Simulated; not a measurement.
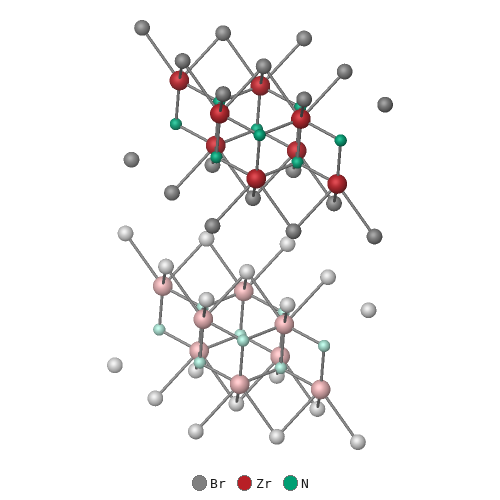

The system is a bilayer of two ZrBrN sheets (12 atoms in the cell); the picture shows the structure at the first grid point; the lower layer is drawn fainter. 
- The upper layer of a bilayer is slid over the lower one; relaxed at each slide: the heights of all atoms; the origin of the map has Br7 above Br6.
- Places are given modulo a cell vector. The map is drawn in real space over the plane of the slide.
- The scan uses a 6 × 6 grid; 10 points were computed and 26 follow by symmetry.
- Energies: mJ/m², counted from the lowest grid point.
- All numbers below come from DFT PBE+D3(BJ), scalar-relativistic, plane waves, PAW. Settings: cutoff 420 eV, k-mesh 9×9×1, gaussian smearing 0.05 eV, no spin polarisation.

Its coordinates:

```
CELL_PARAMETERS angstrom
3.63482 0.00000 0.00000
-1.81741 3.14785 0.00000
0.00000 0.00000 30.63563
ATOMIC_POSITIONS crystal
Br 0.00000 0.00000 0.14689
Zr 0.66667 0.33334 0.21166
N 0.33334 0.66668 0.22577
N 0.66667 0.33334 0.28234
Zr 0.33334 0.66668 0.29645
Br 0.00000 0.00000 0.36109
Br 0.00000 0.00000 0.48094
Zr 0.66667 0.33334 0.54558
N 0.33334 0.66668 0.55968
N 0.66667 0.33334 0.61626
Zr 0.33334 0.66668 0.63037
Br 0.00000 0.00000 0.69514
```

Range: slide of the upper layer along the first cell vector from 0.000 to 0.833; slide of the upper layer along the second cell vector from 0.000 to 0.833.

> Predict the map.

The lowest grid point is at (4/6, 2/6) of the cell vectors. A higher local minimum lies near (2/6, 4/6) of the cell vectors (1.3 mJ/m² above the lowest at that grid point). The highest grid point, (0/6, 0/6) of the cell vectors, lies 70 mJ/m² above the lowest. On the interpolated surface the easiest way out of the lowest well to the well at (2/6, 4/6) of the cell vectors passes a barrier of about 14 mJ/m². Facing atoms of the upper layer at the lowest point: Br above N of a deeper plane, the Zr behind them above Zr; at the highest: Br above Br, the Zr behind them above N. The relaxed distance between the facing planes is 3.20 Å at the lowest and 3.67 Å at the highest point.

```
second ↓, first →  0/6  1/6  2/6  3/6  4/6  5/6
              5/6   61   44   15   15   44   61
              4/6   36   15    1   15   36   44
              3/6   14   15   15   14   15   15
              2/6   36   44   36   15    0   15
              1/6   61   61   44   15   15   44
              0/6   70   61   36   14   36   61
```

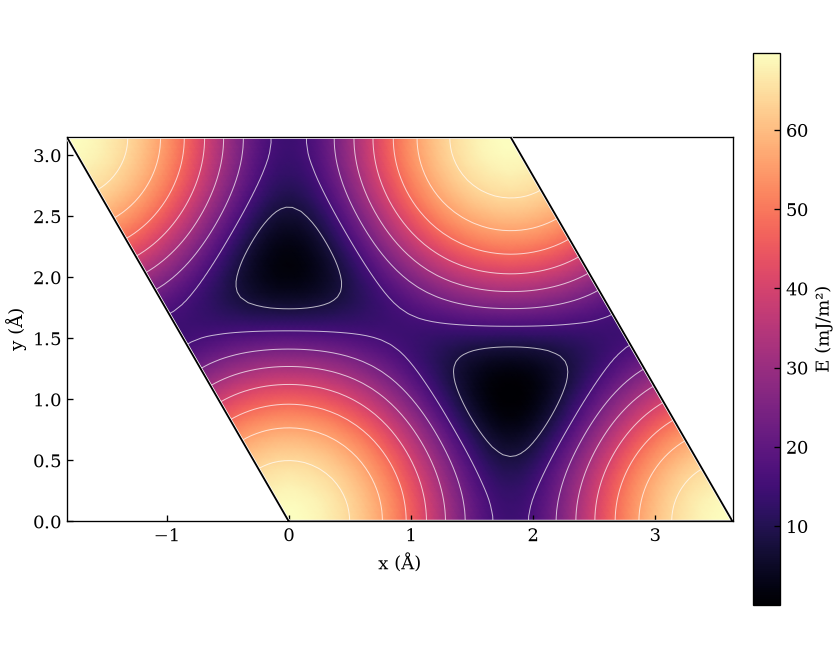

Drawn: a smooth colour map with a few white contour lines, the outline of one cell of the plane. Between grid points the surface is interpolated.

Time for the 10 points that were run: 2 h on 1 thread of Arm Neoverse N1, on a shared host.
